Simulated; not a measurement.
# ScAs: geometry relaxation (part 2 of 2)

The same run, continued: ScAs (slab, 6 atoms in the cell); DFT PBEsol, scalar-relativistic, plane waves, PAW, no spin polarisation; cutoff 420 eV, 8×8×1 k-mesh, Gaussian smearing of 0.1 eV. The structure derives from an entry of the Crystallography Open Database. The input holds or restrains some coordinates. It belongs to a series of runs on one base structure; here: clean slab, lower half held.

Geometry of the input (Å; fractional positions):
```
3.8259  0.0000  0.0000
0.0000  3.8259  0.0000
0.0000  0.0000  22.4106
Sc 0.5000  0.5000  0.3793
As 0.0000  0.0000  0.3793
Sc 0.0000  0.0000  0.5000
As 0.5000  0.5000  0.5000
Sc 0.5000  0.5000  0.6207
As 0.0000  0.0000  0.6207
```

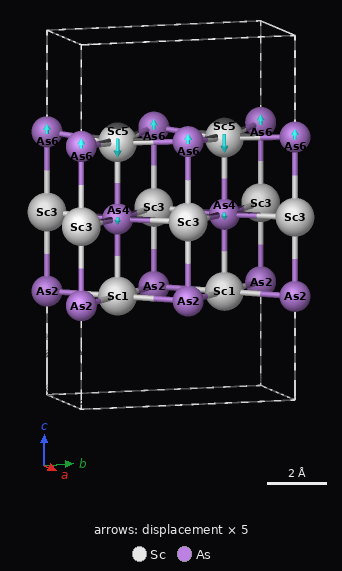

Fig. 1: Start (faint) and end (solid) with the displacements as teal arrows, magnified 5 times (ball-and-stick view of the 1 × 2 repeat of the cell, with the vacuum cut short, seen slightly off an axis). The largest move is that of Sc5, 0.13 Å. By element the largest moves are Sc 0.13 Å, As 0.07 Å. The lattice vectors keep their values. Among the contacts that change: As4–Sc5 2.705 → 2.626 Å, Sc3–As6 2.705 → 2.762 Å, Sc1–As4 2.705 → 2.653 Å, As2–Sc3 2.705 → 2.721 Å. Among the angles that change: As6–Sc5–As6 180.0° → 171.4°, Sc5–As6–Sc5 180.0° → 171.4°, As4–Sc5–As6 90.0° → 94.3°. Over 3 geometry steps the energy falls by 12.1 meV per atom. Largest force component left free by the constraints: 0.75 eV/Å at the start, 0.015 eV/Å at the end. (Atoms are counted from 1 in the order of the input.)

```
WARN: The input density's exchange-correlation potential varies sharply where the density is thin. Do not read a vacuum level from v_tot or v_xc, or from such a field of the output density. On a cell that repeats whose density bears no net charge and no dipole along the vacuum's axis use v_es (v_loc + v_h of the components); under efield.dipole_correction with no amplitude use v_es + v_field, which holds any external_charges[].barrier, or the levels of the report's work_function block, which leave it out; under a non-zero efield.amplitude the vacuum is tilted and has no level; on a cell that repeats and bears such a dipole with no correction it is tilted too, and efield.dipole_correction with no amplitude gives each side of its ramp a level where efield: is served; in a cell that repeats whose density bears a net charge (total_charge, or a fill off its count) it is curved and has none; of a slab under crystal.periodic whose density bears no net charge use v_es, which has a level on each side, short of where the two are joined; of another it falls or rises all the way out and has none; of a slab beside external_charges read slab_vacuum_level instead, which it has where they leave it neutral. The grid or the basis barely resolves most such structure, and the values can differ between equally converged runs; as a rule a tighter scf.convergence.dr2_threshold does not remove it. Where the density itself ripples (under the LDA too) a higher basis.ecutwfc lessens it. The files hold the spikes' plane waves up to the density's cutoff. Files: v_tot and the like, and their columns of v_z.tsv (output.write_potential); v_xc and the like, and their columns of v_comp_z.tsv (output.write_potential_components); where files of the output density stand in their place, no point of their own thin density is over the threshold below, and this is of outcome.potential() and, of a run that writes arrays (npy), the arrays of these names. Measured: with its Gaussian average of σ = 0.25 Å subtracted twice, the exchange-correlation potential is over 0.1 eV at 1 of the grid points where the equally averaged density (valence and model cores) is under 1e-3 e/Å³, and 0.101 eV at the most among them, at an averaged density of 2.9e-8 e/Å³. See output.write_potential in the manual, Limitations
SCF converged after 5 iterations
Free energy (F): -20780.187589 eV
Harris-Foulkes:  -20780.187589 eV  (|F-HF|=2.19e-8)
Internal energy: -20780.184641 eV  (E = F + TS)
E sigma→0 (E₀):  -20780.186115 eV
Entropy (-TS):   -0.002948 eV (-0.491 meV/atom)
Fermi energy:    1.580848 eV
Dipole field:    D = -0.017435 V/Å  (p = -0.031607 e·Å, saw-weighted, corrected)
Work function:   Φ+ = 4.2519 eV   Φ− = 3.8611 eV
Levels:          The Fermi level and band energies are counted from a zero that moves with the ramp; work functions are not
--- Per-component energies (eV) ---
  E_band       = -1816.167177
  E_kinetic    = 1097.735629
  E_local      = -67248.914666  (includes V_loc(G=0)·N_el)
  E_nonlocal   = -1756.702753
  E_hartree    = 33186.989003
  E_xc         = -550.088571
  E_vxc        = -628.682990  (∫ρ·V_xc dr)
  E_paw        = -8174.363608  (= ΣΔE_a)
  E_vpaw       = 346.397930  (= ΣTr[D̂ρ^β])
  E_aug_tail   = 0.000056  (compensation charges beyond the density's cutoff)
  E_efield     = 0.000276  (sawtooth field / dipole correction)
  E_vefield    = -0.016118  (∫n·V_field dr)
  E_ewald      = 22661.873633
  E_core_change = 3.286361  (= ΣΔE_core)
  E_smearing   = -0.002948  (= −TS)
  E_closure    = 0.000000  (closes the sum)
  Σ components = -20780.187589   (vs F -20780.187589, Δ=0.00e0)
--- Forces (eV/Å), atoms counted from 1 ---
  atom   1  Sc    -0.00000000     0.00000000     0.54413139
  atom   2  As    -0.00000000     0.00000000    -0.55640374
  atom   3  Sc     0.00000000     0.00000000     0.01466587
  atom   4  As    -0.00000000     0.00000000     0.00078658
  atom   5  Sc    -0.00000000     0.00000000     0.00147483
  atom   6  As     0.00000000     0.00000000    -0.00483972
  max |Σ_I F_I| component: 1.85e-4 eV/Å
--- Band table (eV; the first three rows and the last of 15) ---
  k-point 0: bands = ["-47.9664", "-47.8463", "-47.6613", "-33.1081", "-33.1069", "-33.0913", "-33.0845", "-33.0845", "-32.9378", "-32.9252", "-32.9209", "-32.9209", "-32.9078", "-32.8437", "-32.8268", "-32.8268", "-32.8268", "-32.8099", "-26.8281", "-26.7030", "-26.6110", "-26.6110", "-26.4958", "-26.4958", "-26.3964", "-26.3964", "-26.3703", "-9.8612", "-9.0122", "-8.6271", "-1.8118", "-0.7300", "0.4981", "0.7501", "0.7501", "1.0976", "1.4378", "1.4378", "1.6765", "2.0589", "2.0589", "2.3169", "2.8612", "3.0351", "3.0351", "3.0839", "3.3270"]
  k-point 1: bands = ["-47.9659", "-47.8458", "-47.6609", "-33.1087", "-33.1070", "-33.0911", "-33.0846", "-33.0845", "-32.9380", "-32.9257", "-32.9211", "-32.9209", "-32.9075", "-32.8438", "-32.8274", "-32.8269", "-32.8268", "-32.8096", "-26.8274", "-26.7026", "-26.6194", "-26.6087", "-26.5045", "-26.4934", "-26.4044", "-26.3945", "-26.3686", "-9.7368", "-8.9027", "-8.5484", "-1.7928", "-0.9324", "-0.0777", "0.1631", "0.4942", "0.6989", "0.9411", "1.0488", "1.4160", "1.9509", "2.3745", "2.7918", "2.9517", "2.9770", "3.0033", "3.5170", "3.8945"]
  k-point 2: bands = ["-47.9648", "-47.8447", "-47.6598", "-33.1100", "-33.1074", "-33.0904", "-33.0849", "-33.0844", "-32.9384", "-32.9271", "-32.9213", "-32.9209", "-32.9068", "-32.8441", "-32.8287", "-32.8272", "-32.8268", "-32.8090", "-26.8258", "-26.7017", "-26.6393", "-26.6032", "-26.5252", "-26.4877", "-26.4234", "-26.3897", "-26.3652", "-9.3931", "-8.6127", "-8.3615", "-1.9369", "-1.8143", "-0.7537", "-0.6771", "-0.0726", "0.0391", "0.3852", "0.4323", "0.6487", "2.7775", "2.9254", "3.0466", "3.1258", "3.1398", "3.4524", "3.7380", "4.0796"]
  k-point 14: bands = ["-47.9608", "-47.8406", "-47.6556", "-33.1075", "-33.1061", "-33.0874", "-33.0850", "-33.0850", "-32.9370", "-32.9245", "-32.9215", "-32.9215", "-32.9038", "-32.8428", "-32.8274", "-32.8274", "-32.8263", "-32.8059", "-26.8185", "-26.6924", "-26.6563", "-26.6563", "-26.5422", "-26.5422", "-26.4405", "-26.4405", "-26.3642", "-8.5716", "-8.1896", "-8.0193", "-1.9412", "-1.9412", "-1.0671", "-1.0671", "-0.4305", "-0.1185", "-0.1185", "0.2741", "1.2346", "1.5869", "1.5869", "3.3400", "3.3400", "3.5750", "4.2243", "4.2828", "4.4449"]
--- Relaxed structure (4 steps of the walk, 4 accepted, 0 SCFs on fresh bases) ---
  F+E_penalty+E_count = -20780.18758931 eV   max|allowed force component| = 1.467e-2 eV/Å
  atoms:
    - { symbol: Sc, position: [0.5, 0.5, 0.37928417039999995] }
    - { symbol: As, position: [0.0, 0.0, 0.37928417039999995] }
    - { symbol: Sc, position: [4.688211400664003e-44, 0.0, 0.5007076139080275] }
    - { symbol: As, position: [0.5, 0.5, 0.4976848521419354] }
    - { symbol: Sc, position: [0.5, 0.5, 0.6148816547593825] }
    - { symbol: As, position: [1.2584821663336932e-35, 0.0, 0.6239464603974043] }
```

## Trajectory as extended XYZ (Å, eV, eV/Å), 4 frames, from step=1 to step=4
```
6
Lattice="3.8259 0.0000 0.0000 0.0000 3.8259 0.0000 0.0000 0.0000 22.4106" Properties=species:S:1:pos:R:3:forces:R:3 step=1 energy=-20780.11495
Sc    1.9129    1.9129    8.5000    0.0000   0.0000   0.7460
As    0.0000    0.0000    8.5000    0.0000   0.0000  -0.6177
Sc    0.0000    0.0000   11.2053    0.0000   0.0000   0.0000
As    1.9129    1.9129   11.2053    0.0000   0.0000   0.0000
Sc    1.9129    1.9129   13.9106    0.0000   0.0000  -0.7460
As    0.0000    0.0000   13.9106    0.0000   0.0000   0.6177
6
Lattice="3.8259 0.0000 0.0000 0.0000 3.8259 0.0000 0.0000 0.0000 22.4106" Properties=species:S:1:pos:R:3:forces:R:3 step=2 energy=-20780.15579
Sc    1.9129    1.9129    8.5000    0.0000   0.0000   0.4858
As    0.0000    0.0000    8.5000    0.0000   0.0000  -0.4800
Sc    0.0000    0.0000   11.2452    0.0000   0.0000  -0.0177
As    1.9129    1.9129   11.1415    0.0000   0.0000  -0.1851
Sc    1.9129    1.9129   13.7142    0.0000   0.0000   0.6045
As    0.0000    0.0000   14.0486    0.0000   0.0000  -0.4021
6
Lattice="3.8259 0.0000 0.0000 0.0000 3.8259 0.0000 0.0000 0.0000 22.4106" Properties=species:S:1:pos:R:3:forces:R:3 step=3 energy=-20780.18749
Sc    1.9129    1.9129    8.5000    0.0000   0.0000   0.5570
As    0.0000    0.0000    8.5000    0.0000   0.0000  -0.5491
Sc    0.0000    0.0000   11.2236    0.0000   0.0000  -0.0098
As    1.9129    1.9129   11.1564    0.0000   0.0000  -0.0360
Sc    1.9129    1.9129   13.7784    0.0000   0.0000   0.0147
As    0.0000    0.0000   13.9783    0.0000   0.0000   0.0211
6
Lattice="3.8259 0.0000 0.0000 0.0000 3.8259 0.0000 0.0000 0.0000 22.4106" Properties=species:S:1:pos:R:3:forces:R:3 step=4 energy=-20780.18759
Sc    1.9129    1.9129    8.5000    0.0000   0.0000   0.5441
As    0.0000    0.0000    8.5000    0.0000   0.0000  -0.5564
Sc    0.0000    0.0000   11.2212    0.0000   0.0000   0.0147
As    1.9129    1.9129   11.1534    0.0000   0.0000   0.0008
Sc    1.9129    1.9129   13.7799    0.0000   0.0000   0.0015
As    0.0000    0.0000   13.9830    0.0000   0.0000  -0.0048
```

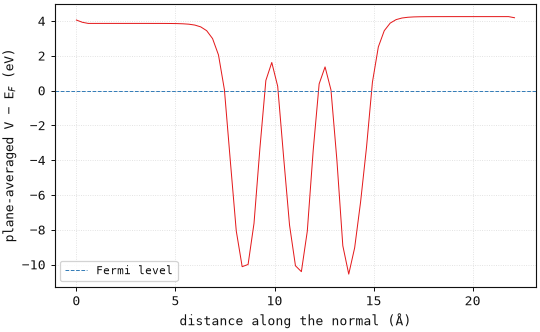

Fig. 2: Plane average of the electrostatic potential energy of an electron across the cell, from the Fermi level. The vacuum level lies 4.25 eV above the Fermi level on the upper side and 3.86 eV on the lower.

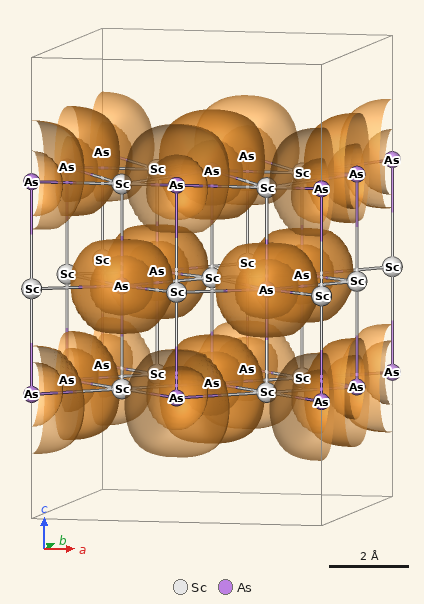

Fig. 3: Isosurface of the electron localisation function at 0.65 (orange), seen at an oblique angle. Only the valence region is drawn (cores and ρ < 0.01 e/Å³ removed). Sticks mark near contacts. Along the contacts the grid gives the following. Sc–As (2.63 Å): the ELF is about 0.50 at the midpoint; a polar contact without a shared pair, in a metal. Sc–As (2.71 Å): the ELF is about 0.45 at the midpoint; no shared pair; the contact is polar. The fields are those of the smooth PAW valence density.

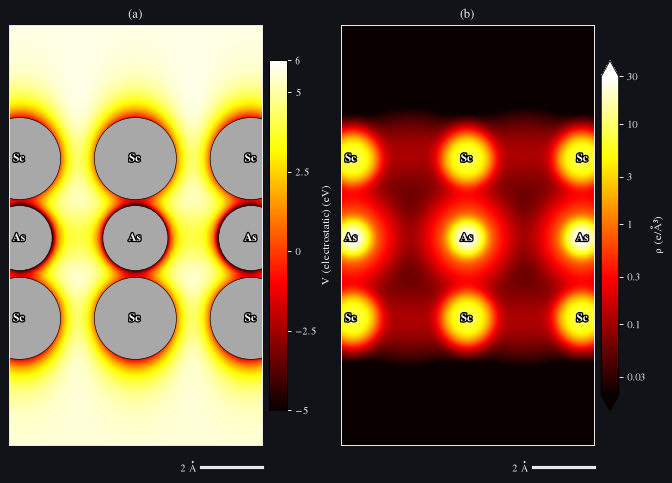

Fig. 4: (a) electrostatic potential energy of an electron; (b) valence pseudo-density on the (010) plane of the calculation cell, a cut from vacuum to vacuum. Grey discs, where drawn, cover atomic cores. Atoms in the plane: Sc and As. Sc–As (2.63 Å): ρ is about 0.34 e/Å³ halfway. The density dies away to nearly zero in the vacuum.

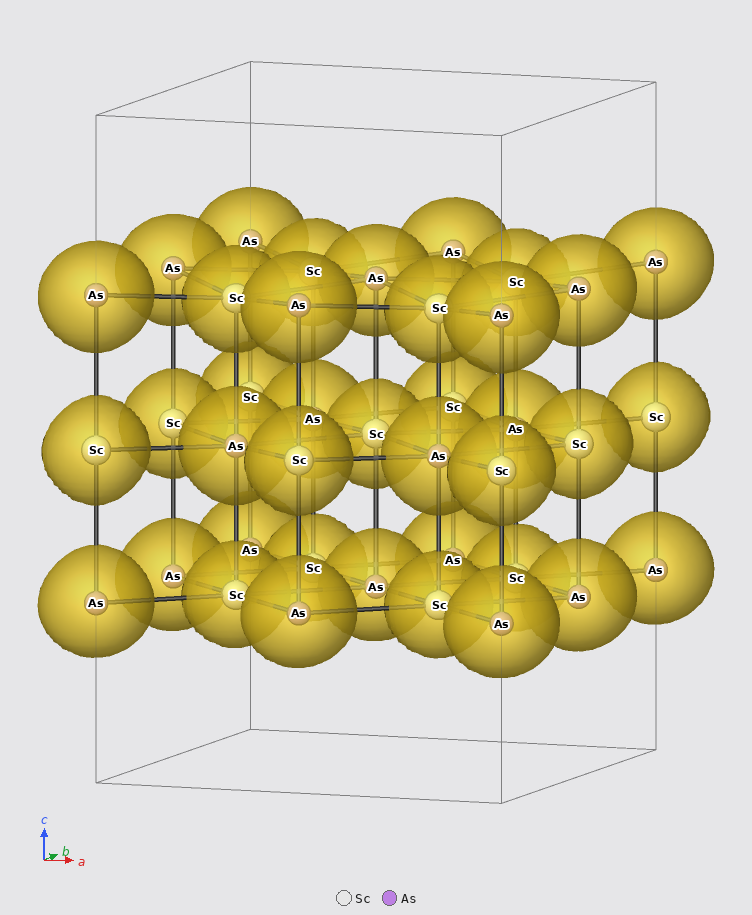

Fig. 5: Isosurface of the valence pseudo-density at 0.5 e/Å³ (yellow), seen slightly off an axis. Sticks mark near contacts. At this value the density breaks into separate islands; it holds about 75 % of the electrons treated as valence (semicore included). It is pinched off along the Sc–As (2.63 Å), Sc–As (2.71 Å) and Sc–As (2.76 Å) contacts. On the grid the lowest density along these lines, outside the cores, is 0.32 e/Å³ (Sc–As, 2.63 Å), 0.28 e/Å³ (Sc–As, 2.71 Å) and 0.26 e/Å³ (Sc–As, 2.76 Å).

Timing: a run of the PBEsol relaxation behind this (6 atoms in its input) needed 42 s on 2 threads (processor not recorded). Command: `dft run input.yaml --threads 2 --pin off --max-ram 6144MiB --backend cpu --events-out ev --progress --plain --runs-dir out`. The program was a development build.
